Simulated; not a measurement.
## Cu: a changed input and its effect

System: Cu (P6₃/mmc, 2 atoms in the cell).
Method of run A: DFT, r2SCAN, plane waves, PAW, Ueff = 5 eV on Cu d, no spin polarisation.

The structure derives from a Materials Project entry. Text and figures count atoms from 1; the logs count them from 0 in places.

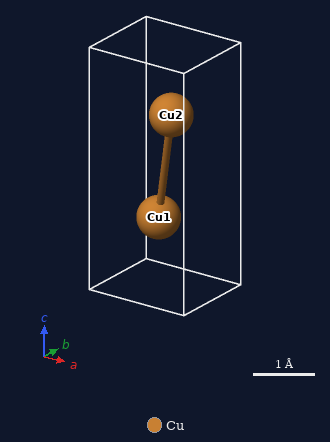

**Figure 1.** The input geometry (ball-and-stick view of the cell of the calculation, seen slightly off an axis; atoms are numbered from 1 in the order of the input). An atom can appear more than once, as a periodic image. Near neighbours in the periodic cell (some may lie outside the picture): Cu has 12 Cu at 2.52 to 2.53 Å.

### The input, run A
```yaml
crystal:
  lattice:
    - [2.5340966698, 0.0, 0.0]
    - [-1.2670483349, 2.1945920917, 0.0]
    - [0.0, 0.0, 4.112571]
  atoms:
    - { symbol: Cu, position: [0.33333333, 0.66666667, 0.25] }
    - { symbol: Cu, position: [0.66666667, 0.33333333, 0.75] }
basis:
  ecutwfc: 500
kpoints:
  mp_grid: { grid: [18, 18, 10] }
hamiltonian:
  xc: r2scan
  hubbard: { sites: [{ species: Cu, l: d, u_eff: 5.0 }], double_counting: fll }
scf:
  occupations: { method: gaussian, width: 0.1 }
  mixing: { preconditioner: kerker_dos }
output:
  forces: true
  eigenvalues: true
  stress: true
relax:
  adjacent_minimum: "off"
  f_tol: 0.005
  max_steps: 80
  cell: { stress_tol: 0.05 }
```

Command:
```bash
dft run input.yaml --threads 2 --pin off --max-ram 5120MiB --backend cpu --events-out ev --progress --plain --runs-dir out
```

Hardware: 2 threads of Intel Xeon @ 2.50GHz (Skylake/Cascade Lake), 189 GiB of memory available, shared host.

### Output, shortened to warnings, some set-up lines, iterations and results (run A)
```
Basis set: ecut = 500 eV, 579 PW (Γ), exchange–correlation on 80×80×120 points (64 copies of the dense FFT grid, shifted against one another)
Symmetry: 24 space group operations
k-points: 222 of 3240
Initial density: superposition of atomic densities (chi_scale 0.1, normalization cell)
[...]
SCF iter   1: F=—  HF=-13262.168251 eV  |F-HF|=—  |Δ(HF+E_count)|=         —  Δρ=1.32e-1  dr2=2.55e0  dr2_τ=4.74e-3  ethr=3.10e-3  ⟨swp⟩=4.6  Hψ=18570  notcnv=0
SCF iter   2: F=—  HF=-13261.796511 eV  |F-HF|=—  |Δ(HF+E_count)|=   3.72e-1  Δρ=4.04e-2  dr2=1.00e-1  dr2_τ=2.86e-2  ethr=3.10e-3  ⟨swp⟩=3.1  Hψ=11228  notcnv=0  defer=47
SCF iter   3: F=—  HF=-13261.698380 eV  |F-HF|=—  |Δ(HF+E_count)|=   9.81e-2  Δρ=2.96e-2  dr2=1.63e-1  dr2_τ=8.68e-4  ethr=2.64e-4  ⟨swp⟩=2.4  Hψ=11260  notcnv=0  defer=47
SCF iter   4: F=—  HF=-13261.678012 eV  |F-HF|=—  |Δ(HF+E_count)|=   2.04e-2  Δρ=8.82e-3  dr2=1.60e-2  dr2_τ=4.70e-4  ethr=2.64e-4  ⟨swp⟩=2.6  Hψ=9193  notcnv=0  defer=47
SCF iter   5: F=—  HF=-13261.685732 eV  |F-HF|=—  |Δ(HF+E_count)|=   7.72e-3  Δρ=3.38e-3  dr2=2.29e-3  dr2_τ=2.04e-5  ethr=4.22e-5  ⟨swp⟩=2.0  Hψ=8287  notcnv=0  defer=47
[... 46 lines ...]
SCF iter   3: F=—  HF=-13261.689610 eV  |F-HF|=—  |Δ(HF+E_count)|=   1.39e-9  Δρ=2.56e-6  dr2=9.58e-10  dr2_τ=1.38e-11  ethr=6.20e-12  ⟨swp⟩=2.0  Hψ=7558  notcnv=0
SCF iter   4: F=—  HF=-13261.689610 eV  |F-HF|=—  |Δ(HF+E_count)|=  4.69e-10  Δρ=7.81e-7  dr2=7.14e-11  dr2_τ=1.51e-12  ethr=2.52e-12  ⟨swp⟩=2.0  Hψ=7561  notcnv=0
SCF iter   5: F=-13261.689610 eV  HF=-13261.689610 eV  |F-HF|=1.82e-12  |Δ(HF+E_count)|=  2.36e-11  Δρ=9.70e-8  dr2=1.30e-12  dr2_τ=6.89e-14  ethr=1.00e-12  ⟨swp⟩=5.0  …
SCF 7 converged in 5 iterations: F = -13261.689610 eV  dr2 = 1.30e-12
relax step   7: F+E_penalty+E_count = -13261.68961029 eV  Δ(F+E_penalty+E_count) = -7.811e-7 eV  max|allowed force component| = 9.830e-18 eV/Å  Δτ_max = 0.0000 Å  P = -0.001 …
basis re-selected at this cell: Δ(F+E_penalty+E_count) = -7.811e-7 eV, ΔP = -0.000 GPa vs the last step (what re-selecting the basis moved, of the pressure what is left beyond the Pulay correction that the steps carried, after the strain that the cell walked since its last selection, with what the …
SCF converged after 5 iterations
Free energy (F): -13261.689610 eV
Harris-Foulkes:  -13261.689610 eV  (|F-HF|=1.82e-12)
Internal energy: -13261.685584 eV  (E = F + TS)
E sigma→0 (E₀):  -13261.687597 eV
Entropy (-TS):   -0.004026 eV (-2.013 meV/atom)
Fermi energy:    16.468316 eV
--- Per-component energies (eV) ---
  E_band       = -792.824579
  E_kinetic    = 602.386021
  E_local      = -8101.226095  (includes V_loc(G=0)·N_el)
  E_nonlocal   = 803.793511
  E_hartree    = 3592.091381
  E_xc         = -166.656834
  E_vxc        = -247.752135  (∫ρ·V_xc dr)
  E_hubbard    = 0.602960  (on-site DFT+U / exact-exchange correction)
  E_vhub       = -48.183568  (the Hubbard potential's part of the band-sum identity)
  E_paw        = -3367.846877  (= ΣΔE_a)
  E_vpaw       = -1003.761191  (= ΣTr[D̂ρ^β])
  E_aug_tail   = 0.000286  (compensation charges beyond the density's cutoff)
  E_vtau       = 17.735827  (kinetic-family band-sum trace: ∫τ·v_τ [+ j·A + Jᵃ·Aᵃ] dr)
  E_ewald      = -6624.227719
  E_core_change = -0.602216  (= ΣΔE_core)
  E_smearing   = -0.004026  (= −TS)
  E_closure    = -0.000000  (closes the sum)
  Σ components = -13261.689610   (vs F -13261.689610, Δ=0.00e0)
--- Forces (eV/Å), atoms counted from 1 ---
  atom   1  Cu     0.00000000    -0.00000000     0.00000000
  atom   2  Cu    -0.00000000     0.00000000     0.00000000
  max |Σ_I F_I| component: 4.63e-18 eV/Å
--- Stress (GPa, compression-positive) ---
       -0.002502      -0.000000      -0.000000
        0.000000      -0.002502      -0.000000
       -0.000000      -0.000000       0.001636
  P = ⅓ Tr σ = -0.0011 GPa (-0.011 kbar)
Occupation matrices written to [file]
--- Relaxed structure (5 steps of the walk, 5 accepted, 2 SCFs on fresh bases) ---
  F+E_penalty+E_count = -13261.68961029 eV   max|allowed force component| = 9.830e-18 eV/Å   (the final SCF, on the basis selected at the relaxed cell)
  cell:  # Å, volume = 23.2845 Å³
    - [2.5451275110007723, 1.7193601820728937e-34, -2.8656003034548227e-34]
[...]
```

For run B the input was changed thus:
```diff
-  hubbard: { sites: [{ species: Cu, l: d, u_eff: 5.0 }], double_counting: fll }
-  mixing: { preconditioner: kerker_dos }
```

How does run B compare with run A?

The total energies belong to different models, so their difference says nothing on which is more stable or more accurate. The volume per atom goes from 11.64 to 11.45 Å³. The SCF takes 22 iterations over all geometry steps against 42. On the same kind of shared host run B took about 0.39 times as long. The two runs start from different initial densities, which also moves the count.

### Output, shortened to warnings, some set-up lines, iterations and results (run B)
```
Basis set: ecut = 500 eV, 579 PW (Γ), exchange–correlation on 80×80×120 points (64 copies of the dense FFT grid, shifted against one another)
Symmetry: 24 space group operations
k-points: 222 of 3240
Initial density: superposition of atomic densities (neutral atoms: chi_scale 0, normalization atom), corrected by the library's trained network
[...]
SCF iter   1: F=—  HF=-13262.489443 eV  |F-HF|=—  |Δ(HF+E_count)|=         —  Δρ=4.01e-2  dr2=2.00e-1  dr2_τ=1.43e-3  ethr=1.77e-3  ⟨swp⟩=4.9  Hψ=18883  notcnv=0
SCF iter   2: F=—  HF=-13262.467914 eV  |F-HF|=—  |Δ(HF+E_count)|=   2.15e-2  Δρ=1.08e-2  dr2=9.27e-3  dr2_τ=2.37e-3  ethr=5.28e-4  ⟨swp⟩=2.0  Hψ=9993  notcnv=0  defer=45
SCF iter   3: F=—  HF=-13262.455379 eV  |F-HF|=—  |Δ(HF+E_count)|=   1.25e-2  Δρ=6.49e-3  dr2=6.38e-3  dr2_τ=4.94e-5  ethr=2.44e-5  ⟨swp⟩=2.0  Hψ=10118  notcnv=0  defer=45
SCF iter   4: F=—  HF=-13262.453594 eV  |F-HF|=—  |Δ(HF+E_count)|=   1.78e-3  Δρ=8.58e-4  dr2=4.94e-5  dr2_τ=4.21e-6  ethr=1.68e-5  ⟨swp⟩=2.0  Hψ=6850  notcnv=0  defer=45
SCF iter   5: F=—  HF=-13262.453700 eV  |F-HF|=—  |Δ(HF+E_count)|=   1.06e-4  Δρ=1.55e-4  dr2=1.14e-6  dr2_τ=9.59e-8  ethr=1.30e-7  ⟨swp⟩=2.0  Hψ=9472  notcnv=0  defer=45
[... 20 lines ...]
SCF iter   4: F=—  HF=-13262.454029 eV  |F-HF|=—  |Δ(HF+E_count)|=   9.48e-7  Δρ=2.71e-6  dr2=1.98e-10  dr2_τ=2.71e-10  ethr=1.06e-10  ⟨swp⟩=2.0  Hψ=7561  notcnv=0
SCF iter   5: F=—  HF=-13262.454029 eV  |F-HF|=—  |Δ(HF+E_count)|=   7.42e-9  Δρ=4.72e-7  dr2=2.69e-11  dr2_τ=1.19e-12  ethr=1.00e-12  ⟨swp⟩=2.0  Hψ=7525  notcnv=0
SCF iter   6: F=-13262.454029 eV  HF=-13262.454029 eV  |F-HF|=1.09e-11  |Δ(HF+E_count)|=  5.46e-12  Δρ=1.45e-7  dr2=1.48e-12  dr2_τ=5.33e-13  ethr=1.00e-12  ⟨swp⟩=5.0  …
SCF 4 converged in 6 iterations: F = -13262.454029 eV  dr2 = 1.48e-12
relax step   4: F+E_penalty+E_count = -13262.45402930 eV  Δ(F+E_penalty+E_count) = -1.831e-5 eV  max|allowed force component| = 1.850e-17 eV/Å  Δτ_max = 0.0000 Å  P = +0.042 …
basis re-selected at this cell: Δ(F+E_penalty+E_count) = -1.831e-5 eV, ΔP = +0.001 GPa vs the last step (what re-selecting the basis moved, of the pressure what is left beyond the Pulay correction that the steps carried, after the strain that the cell walked since its last selection, with what the …
SCF converged after 6 iterations
Free energy (F): -13262.454029 eV
Harris-Foulkes:  -13262.454029 eV  (|F-HF|=1.09e-11)
Internal energy: -13262.449627 eV  (E = F + TS)
E sigma→0 (E₀):  -13262.451828 eV
Entropy (-TS):   -0.004402 eV (-2.201 meV/atom)
Fermi energy:    17.171925 eV
--- Per-component energies (eV) ---
  E_band       = -750.057293
  E_kinetic    = 600.053558
  E_local      = -8008.577514  (includes V_loc(G=0)·N_el)
  E_nonlocal   = 790.865667
  E_hartree    = 3540.867038
  E_xc         = -167.842631
  E_vxc        = -249.712011  (∫ρ·V_xc dr)
  E_paw        = -3356.334556  (= ΣΔE_a)
  E_vpaw       = -982.400218  (= ΣTr[D̂ρ^β])
  E_aug_tail   = 0.000301  (compensation charges beyond the density's cutoff)
  E_vtau       = 17.978726  (kinetic-family band-sum trace: ∫τ·v_τ [+ j·A + Jᵃ·Aᵃ] dr)
  E_ewald      = -6660.879275
  E_core_change = -0.602216  (= ΣΔE_core)
  E_smearing   = -0.004402  (= −TS)
  E_closure    = 0.000000  (closes the sum)
  Σ components = -13262.454029   (vs F -13262.454029, Δ=0.00e0)
--- Forces (eV/Å), atoms counted from 1 ---
  atom   1  Cu     0.00000000    -0.00000000    -0.00000000
  atom   2  Cu    -0.00000000     0.00000000     0.00000000
  max |Σ_I F_I| component: 2.31e-18 eV/Å
--- Stress (GPa, compression-positive) ---
        0.042893      -0.000000      -0.000000
       -0.000000       0.042893      -0.000000
       -0.000000      -0.000000       0.040604
  P = ⅓ Tr σ = 0.0421 GPa (0.421 kbar)
--- Relaxed structure (3 steps of the walk, 3 accepted, 1 SCFs on fresh bases) ---
  F+E_penalty+E_count = -13262.45402930 eV   max|allowed force component| = 1.850e-17 eV/Å   (the final SCF, on the basis selected at the relaxed cell)
  cell:  # Å, volume = 22.9023 Å³
    - [2.5305027253689323, 0.0, 3.7252803944912696e-34]
[...]
```

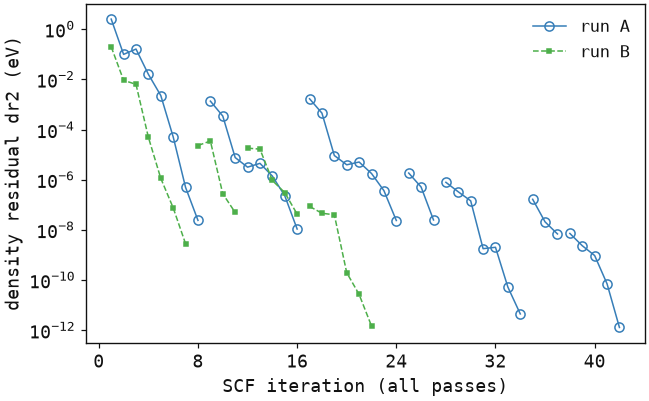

**Figure 2.** Convergence of the two runs: density residual dr2 against the SCF iteration. A break in a curve parts two SCF passes. Run A takes 42 iterations in all, and run B takes 22.

### The two runs side by side

```tsv
quantity	run A	run B
outcome	converged	converged
free energy per atom (eV)	−6630.8448	−6631.2270
energy per atom, smearing taken to zero (eV)	−6630.8438	−6631.2259
gap on the mesh (eV)	0.00	0.00
pressure (GPa)	0.00	0.04
volume per atom (Å³)	11.64	11.45
largest force (eV/Å)	0.000	0.000
SCF iterations	42	22
irreducible k-points	222	222
wall time (shared host)	2.4 min	57 s
```
